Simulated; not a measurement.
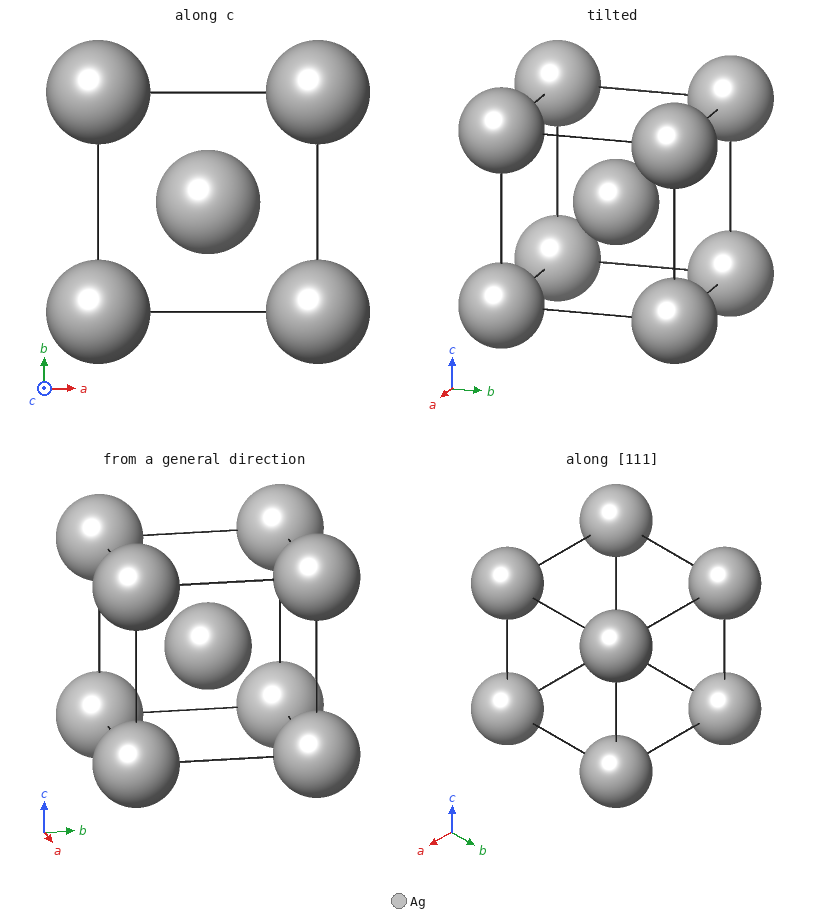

Drawn in the spheres-only manner and seen along the c axis, slightly off an axis, from a general direction and along [111]. The conventional unit cell is drawn as a box.

Edges and angles: a = 3.30 Å, b = 3.30 Å, c = 3.30 Å, α = 90.00°, β = 90.00°, γ = 90.00°.

How many atoms are there in one cell?

2 (silver), counting shared atoms by their share.

What kind of lattice is this?

Body-centred cubic.

Which space group does it belong to?

Im-3m (No. 229), with Ag on 2a.

Which known structure type is this?

Body-centred cubic (W type).

The cell started as a structure listed in the Materials Project. The cell was then strained or its atoms displaced on purpose. An electronic-structure calculation with the program was run on it.

Time and hardware: the r2SCAN single point behind this needed 11 s of wall time on one thread (processor not recorded). The program was a development build.
